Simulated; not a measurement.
```yaml
crystal:
  lattice:
    - [3.27620, 0.00000, 0.00000]
    - [-1.63810, 2.83727, 0.00000]
    - [0.00000, 0.00000, 41.44672]
  atoms:
    - { symbol: Se, position: [0.33333, 0.66667, 0.20508] }
    - { symbol: Mo, position: [0.66667, 0.33333, 0.24548] }
    - { symbol: Se, position: [0.33333, 0.66667, 0.28589] }
    - { symbol: Se, position: [0.66667, 0.33333, 0.35867] }
    - { symbol: Mo, position: [0.33333, 0.66667, 0.39908] }
    - { symbol: Se, position: [0.66667, 0.33333, 0.43948] }
    - { symbol: Se, position: [0.33333, 0.66667, 0.51185] }
    - { symbol: Mo, position: [0.66667, 0.33333, 0.55226] }
    - { symbol: Se, position: [0.33333, 0.66667, 0.59267] }
    - { symbol: Se, position: [0.66667, 0.33333, 0.66603] }
    - { symbol: Mo, position: [0.33333, 0.66667, 0.70654] }
    - { symbol: Se, position: [0.66667, 0.33333, 0.74765] }
    - { symbol: Si, position: [0.66667, 0.33333, 0.80684] }
```

The program warned that a starting moment wasn't kept; spin-polarised.

These are results of DFT PBE+D3(BJ), scalar-relativistic, plane waves, PAW, not measurements.

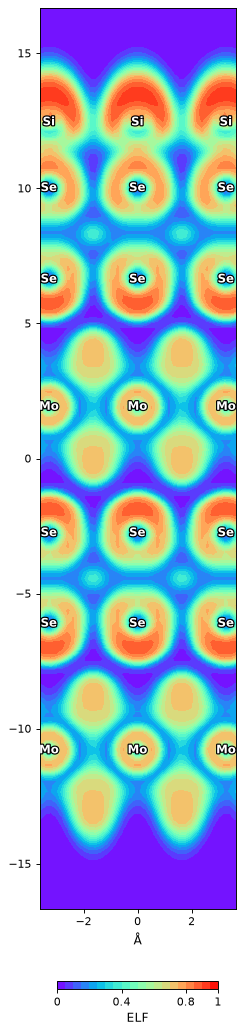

SiMo4Se8 (slab). ELF on the (100) plane of the calculation cell, a cut from vacuum to vacuum.

In a PAW calculation such maps are meaningful between the atoms, not at the nuclei.

> Interpret the plot.

- The section cuts through Mo, Se and Si sites.
- Atoms just off the plane (Se, 0.9 Å away and Mo, 0.9 Å away) can leave unmarked features too.
- Si–Se (2.45 Å): the ELF peaks at about 0.80 between the atoms.
- The ELF also peaks beside Si, away from the bonds: lone-pair regions.
- The features right at Mo lie inside the PAW spheres, where the map follows smoothed inner orbitals and isn't to be read closely.

> Metal or insulator at this level of theory?

It has no gap at the Fermi level at this level of theory.

Cost: the PBE+D3(BJ) relaxation behind this (13 atoms in its input) took 3.1 min of wall time on 4 threads of Intel Xeon 6975P-C (Granite Rapids), with a peak memory of 1.8 GiB. Launch command: `dft run input.yaml --threads 4 --pin off --max-ram 10240MiB --backend cpu --events-out ev --progress --plain --runs-dir out`. The host was shared, so the time is rough. The program was a development build.
